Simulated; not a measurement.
**CuO2: density, localisation and related maps**

```cif
data_structure
_symmetry_space_group_name_H-M 'P 1'
_symmetry_Int_Tables_number 1
_cell_length_a 2.8258
_cell_length_b 9.6847
_cell_length_c 4.0786
_cell_angle_alpha 90.000
_cell_angle_beta 90.000
_cell_angle_gamma 90.000
_cell_volume 111.62
loop_
_atom_site_label
_atom_site_type_symbol
_atom_site_fract_x
_atom_site_fract_y
_atom_site_fract_z
_atom_site_occupancy
Cu1 Cu 0.00000 0.84073 0.75000 1
Cu2 Cu 0.50000 0.34073 0.75000 1
Cu3 Cu 0.00000 0.15927 0.25000 1
Cu4 Cu 0.50000 0.65927 0.25000 1
O1 O 0.00000 0.20941 0.75000 1
O2 O 0.50000 0.70941 0.75000 1
O3 O 0.00000 0.79059 0.25000 1
O4 O 0.50000 0.29059 0.25000 1
O5 O 0.00000 0.46745 0.75000 1
O6 O 0.50000 0.96745 0.75000 1
O7 O 0.00000 0.53255 0.25000 1
O8 O 0.50000 0.03255 0.25000 1
```

Space group Cmcm; a cell that goes back to a database of computed crystals (as listed there, or changed since), not necessarily the ambient phase.

Level of theory: Kohn-Sham DFT of a periodic cell, PBEsol, built-in PAW.

The density is the valence pseudo-density of a PAW calculation; it isn't the true density close to the nuclei.

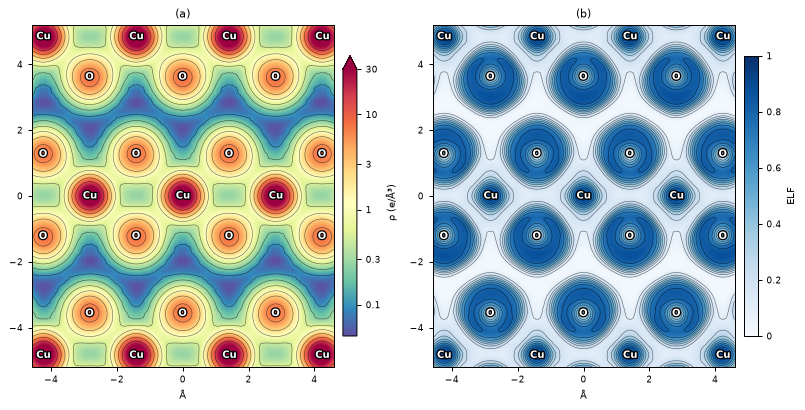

Figure 1. (a) valence charge density (pseudo); (b) electron localisation function on the (001) plane of the conventional cell.

What does the map show?

- The section cuts through Cu and O sites.
- Cu–O (1.87 Å): the density is about 0.81 e/Å³ at the midpoint; the ELF peaks at about 0.85 in the valence shell of O, 0.6 Å from its nucleus, and is about 0.30 at the midpoint (no localised pair shows between them).
- Between the atoms the lowest density in this plane is 0.05 e/Å³.
- The features right at Cu lie inside the PAW spheres, where the map follows smoothed inner orbitals and isn't to be read closely.

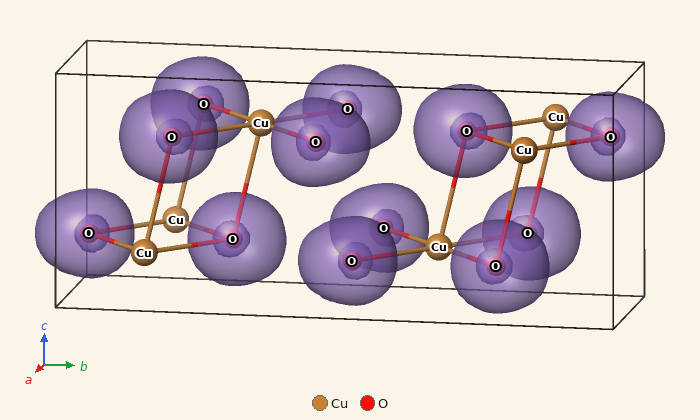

Figure 2. Isosurface of the electron localisation function at 0.65 (purple), seen slightly off an axis. Only the valence region is drawn (cores and ρ < 0.01 e/Å³ removed). Sticks mark near contacts.

Describe the localisation domains.

The surface consists of eight regions wrapped around O (the valence shell of each), counted in one cell of 12 atoms. Any copies at cell faces, edges or corners count once. Profiles from the grid: Cu–O (2.10 Å): the ELF peaks at about 0.85 in the valence shell of O, 0.6 Å from its nucleus, and is about 0.15 at the midpoint; no shared electron pair shows on this line.

Does the calculation make it a metal, or give it a gap?

It has no gap at the Fermi level in this calculation; for some compounds with open d or f shells that is a failure of the functional, or of the magnetic order tried, and not a property.

Run time: the PBEsol cell relaxation behind this (6 atoms in its input) needed 6.4 min of wall time on 2 threads of AMD EPYC 7571, with a peak memory of 0.59 GiB. Launch command: `dft run input.yaml --threads 2 --pin off --max-ram 5632MiB --backend cpu --events-out ev --progress --plain --runs-dir out`. The host was shared with other jobs. The program was a development build.
